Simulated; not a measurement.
System: Al₃Cu.

Input file:

```
crystal:
  lattice:
    - [2.7737808638, 0.0, 0.0]
    - [0.0, 2.7737808638, 0.0]
    - [0.0, 0.0, 7.5918631133]
  atoms:
    - { symbol: Al, position: [0.0, 0.0, 0.5] }
    - { symbol: Al, position: [0.453653651, 0.453653651, 0.2020056202] }
    - { symbol: Al, position: [0.5, 0.5, 0.7773569994] }
    - { symbol: Cu, position: [0.0, 0.0, 0.0] }
basis:
  ecutwfc: 500
kpoints:
  mp_grid: { grid: [18, 18, 6] }
hamiltonian:
  xc: r2scan
scf:
  occupations: { method: gaussian, width: 0.15 }
output:
  forces: true
  stress: true
  eigenvalues: true
  write_density: true
  write_potential: true
  elf: true
  volumetric_format: npy
```

Command:

```sh
dft run input.yaml --threads 1 --pin off --max-ram 2560MiB --backend cpu --events-out ev --progress --plain --runs-dir out
```

Below, planes, directions and counts refer to the conventional cell (a = 3.92 Å, b = 3.92 Å, c = 7.59 Å, α = 90.00°, β = 90.00°, γ = 90.00°).

Space group Cm; a structure from a database of computed crystals, not necessarily the ambient phase; changed on purpose from its base cell (atom 2 (Al) moved +0.240 A towards its neighbour atom 4 (Cu) at 2.589 A); not relaxed (largest force 1.4 eV/Å); computed pressure about 2 GPa in this cell; computed without spin polarisation.

Computed with an electronic-structure code, DFT r2SCAN, scalar-relativistic, plane waves, PAW.

**What can the converged valence pseudo-density and electron localisation function tell about the bonding?**

Al–Cu (2.35 Å): the density is about 0.37 e/Å³ at the midpoint; the ELF is about 0.45 at the midpoint.
Al–Cu (2.59 Å): ρ at the midpoint is about 0.27 e/Å³; the ELF is about 0.45 at the midpoint.
Al–Cu (2.64 Å): the density is about 0.25 e/Å³ at the midpoint; the ELF is about 0.40 at the midpoint.
Al–Al (2.88 Å): ρ is about 0.2 e/Å³ halfway; the ELF peaks at about 0.65 between the atoms.

**Does the calculation make it a metal, or give it a gap?**

It has no gap at the Fermi level at this level of theory.

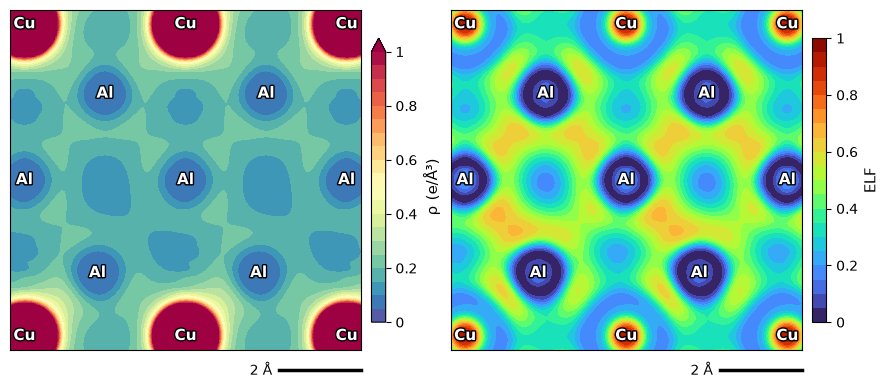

Computed valence pseudo-density and electron localisation function on the (010) plane of the conventional cell, in this order. 

Core electrons are frozen (PAW), and the valence fields are smoothed inside the atomic spheres.

Run time: the r2SCAN single point behind this (4 atoms in its input) took 45 s of wall time on one thread of AMD EPYC 9R45 (Zen 5), with a peak memory of 1.1 GiB. The host was shared with other jobs. The program was a development build.
